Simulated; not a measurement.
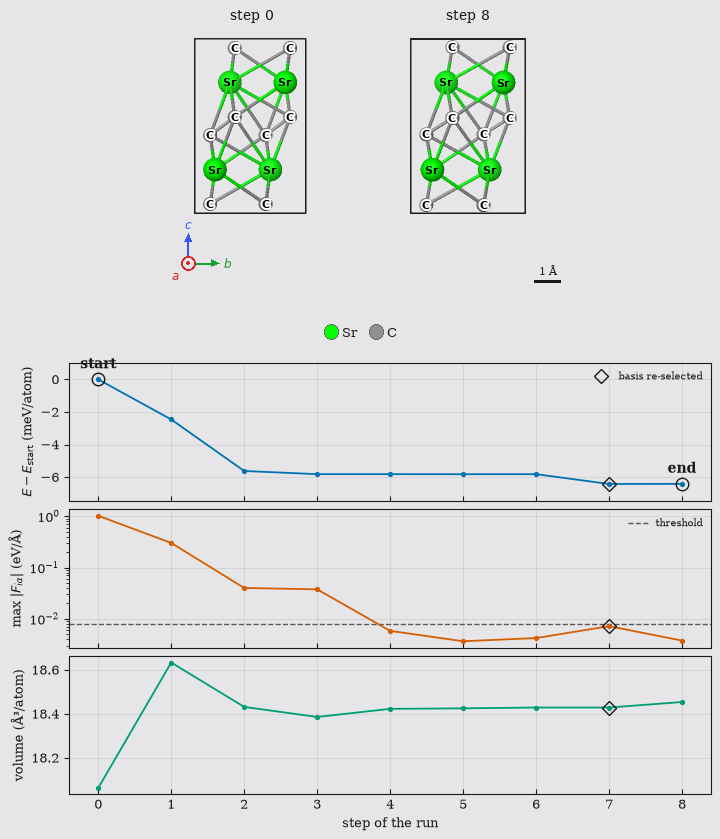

First and last geometry of a relaxation of solid SrC₂ (set up in C2/c), with the history of the run. Style: ball-and-stick. Shown: the cell of the calculation, along the a axis.

Case: uniaxial strain along c of -6.0 %; a, b and atoms relaxed.

Theory: DFT PBEsol, scalar-relativistic, plane waves, PAW.

Input file:
```yaml
crystal:
  lattice:
    - [7.0120436116, 0.0, 0.1498746673]
    - [0.0, 4.4332547613, 0.0]
    - [-2.188653967, 0.0, 6.9258549809]
  atoms:
    - { symbol: Sr, position: [0.0, 0.1827817636, 0.25] }
    - { symbol: Sr, position: [0.0, 0.8172182364, 0.75] }
    - { symbol: Sr, position: [0.5, 0.6827817636, 0.25] }
    - { symbol: Sr, position: [0.5, 0.3172182364, 0.75] }
    - { symbol: C, position: [0.7803008759, 0.6392716116, 0.0523319221] }
    - { symbol: C, position: [0.2196991241, 0.6392716116, 0.4476680779] }
    - { symbol: C, position: [0.2196991241, 0.3607283884, 0.9476680779] }
    - { symbol: C, position: [0.7803008759, 0.3607283884, 0.5523319221] }
    - { symbol: C, position: [0.2803008759, 0.1392716116, 0.0523319221] }
    - { symbol: C, position: [0.7196991241, 0.1392716116, 0.4476680779] }
    - { symbol: C, position: [0.7196991241, 0.8607283884, 0.9476680779] }
    - { symbol: C, position: [0.2803008759, 0.8607283884, 0.5523319221] }
basis:
  ecutwfc: 420
kpoints:
  mp_grid: { grid: [4, 6, 4] }
hamiltonian:
  xc: pbesol
scf:
  occupations: { method: gaussian, width: 0.02 }
output:
  forces: true
  stress: true
  eigenvalues: true
relax:
  adjacent_minimum: "off"
  f_tol: 0.008
  max_steps: 40
  cell: { stress_tol: 0.015, fix: [c, angles] }
```

Run as
```bash
dft run input.yaml --threads 1 --pin off --max-ram 2560MiB --backend cpu --events-out ev --progress --plain --runs-dir out
```

What do the curves and the structures tell?

The run was cut off at its time limit before it had confirmed the relaxation, so the last structure need not be the relaxed one. The largest moves relative to the cell, 0.039 Å, are those of 8 atoms (C5, C6, C7, C8 and others). C11 goes along [0 2 3]. Largest moves by element: C 0.039 Å, Sr 0.031 Å. Cell: a 7.014 → 6.937 Å (−1.1 %), b 4.433 → 4.579 Å (+3.3 %), c unchanged at 7.263 Å. Volume +2.2 %. Among the contacts that change: Sr1–C5 3.000 → 3.108 Å, Sr1–C7 3.118 → 3.078 Å, Sr1–C5 (another image) 2.700 → 2.720 Å, C5–C11 1.241 → 1.259 Å. Among the angles between lasting bonds that change: Sr3–C8–C10 83.2° → 88.1°, Sr2–C8–C10 72.5° → 68.0°, Sr4–C8–C10 95.3° → 92.3°. The space group stays C2/c (No. 15). After 7 accepted moves (8 points after the start) the energy has fallen by 6.4 meV per atom. Largest force component: 1 eV/Å at the start, 0.0038 eV/Å at the end. The pressure goes from 3.01 to 0.33 GPa. At 1 point the geometry stayed and the basis and grid were re-selected for the new cell (energy shift of 0.6 meV per atom at most each time). The run took 3.8 min on 1 thread of Intel(R) Xeon(R) Platinum 8259CL CPU @ 2.50GHz (Skylake/Cascade Lake), with other jobs on the host, peak memory 0.67 GiB.

```
step  E − E(0), meV/atom  largest force component, eV/Å  pressure, GPa  volume, Å³/atom                      note
   0                0.00                         1.0223           3.01           18.063                          
   1               -2.46                         0.3016          -0.20           18.633                          
   2               -5.62                         0.0400           0.23           18.432                          
   3               -5.82                         0.0376           0.38           18.386                          
   4               -5.82                         0.0058           0.34           18.423                          
   5               -5.82                         0.0037           0.36           18.425                          
   6               -5.82                         0.0042           0.35           18.429                          
   7               -6.42                         0.0072           0.39           18.429  same geometry, new basis
   8               -6.41                         0.0038           0.33           18.454
```
